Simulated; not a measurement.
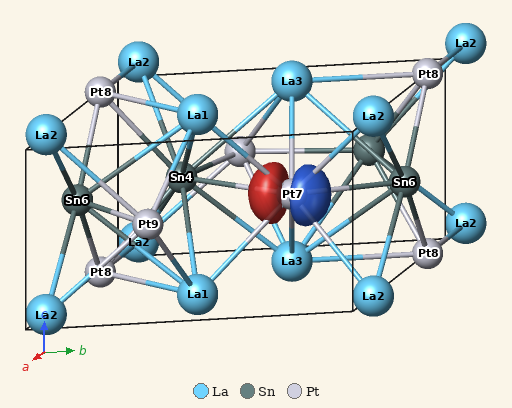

LaSnPt: one atom of the 9-atom cell (and its periodic copies) was moved a little. Density after less density before, blue at +0.5 and red at −0.5 e/Å³, seen slightly off an axis; cell a = 7.69 Å, b = 7.69 Å, c = 4.21 Å, α = 90.00°, β = 90.00°, γ = 120.00°. The lobes lie largely inside the PAW sphere, where the density is a smoothed one.

Space group P-62m. The cell comes from a database of computed structures, not from a measurement.

These are results of DFT PBE, scalar-relativistic, plane waves, PAW, not measurements.

**Find the displaced atom and its direction.**

Pt7 moved towards the blue lobe, to the right in the picture. In the run the shift was 0.10 Å along [1 2 0] in the axes of the cell drawn.

**What restoring force does the calculation give for this move?**

The force on it changes by 0.37 eV/Å along the move, against it: a stiffness of about 3.7 eV/Å² for this sublattice shift.

Run times: 3.5 min (moved atom) and 110 s (base cell), on 2 threads of Arm Neoverse N1, with other jobs on the host.
